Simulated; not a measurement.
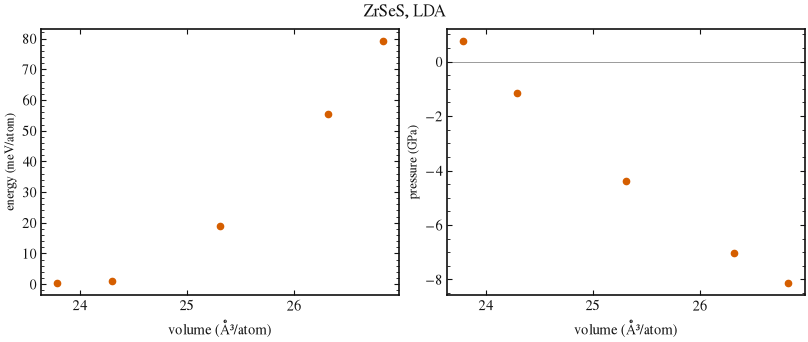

The plot gives the computed energy and pressure against volume for ZrSeS, space group P3m1 (No. 156).

Starting cell:
```yaml
crystal:
  lattice:
    - [3.75002, 0.00000, 0.00000]
    - [-1.87501, 3.24762, 0.00000]
    - [0.00000, 0.00000, 6.23482]
  atoms:
    - { symbol: Zr, position: [0.00000, 0.00000, 0.01251] }
    - { symbol: Se, position: [0.66667, 0.33333, 0.75338] }
    - { symbol: S, position: [0.33333, 0.66667, 0.23411] }
```

Computed with an electronic-structure code: plane-wave DFT, no spin polarisation; energies at scaled volumes of the given cell, shape and fractions fixed, counted from the fit's minimum, third-order Birch-Murnaghan fit. Level: LDA.

- k mesh: 8×8×5
- occupations: Fermi–Dirac
- smearing width: 0.05 eV
- potentials: built-in PAW
- wave cutoff: 420 eV
- density cutoff: 1680 eV

The points at volume 24.80 Å³/atom and 25.82 Å³/atom are left out of the plot. What values does the calculation give there?

| volume (Å³/atom) | energy (meV/atom) | pressure (GPa) |
| --- | --- | --- |
| 24.80 | 7.48 | −2.85 |
| 25.82 | 35.05 | −5.77 |

Keep in mind: the atomic fractions, and in a volume scan the shape, are frozen while scaling, which makes layered, chain and framework solids too stiff.

Cost: the LDA equation of state behind this (3 atoms in its input) took 28 s (wall time) on 2 threads of Arm Neoverse V2. The host was shared, and the program was a development build.
